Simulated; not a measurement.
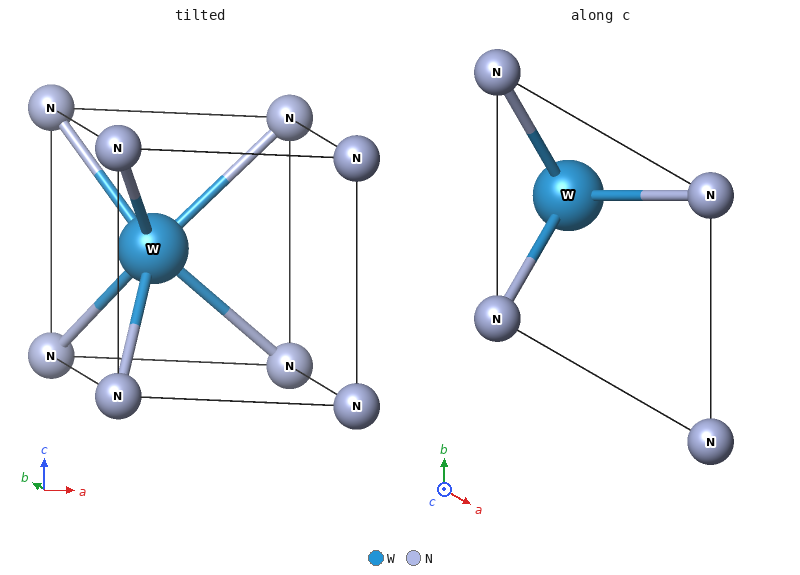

View slightly off an axis and along the c axis, drawn as a ball-and-stick model. The outline marks the conventional unit cell.

The material is WN. The lattice is primitive hexagonal and the space group P-6m2 (No. 187). Structure type: tungsten carbide (WC) type. The cell has 2 atoms, namely 1 W, 1 N. Taking every contact within bonding distance, one finds W 14 and N 6.

Its origin is a structure as deposited in the Crystallography Open Database. The cell was then strained or its atoms displaced on purpose. The program was used for an electronic-structure calculation on it.

At this level of theory the cell isn't at rest (stretched, at -22 GPa), so its distances can differ from those at equilibrium, the more so the softer the solid.

Time and hardware: the PBEsol single point behind this (2 atoms in its input) took 5.6 s on one thread (processor not recorded). The program was a development build.
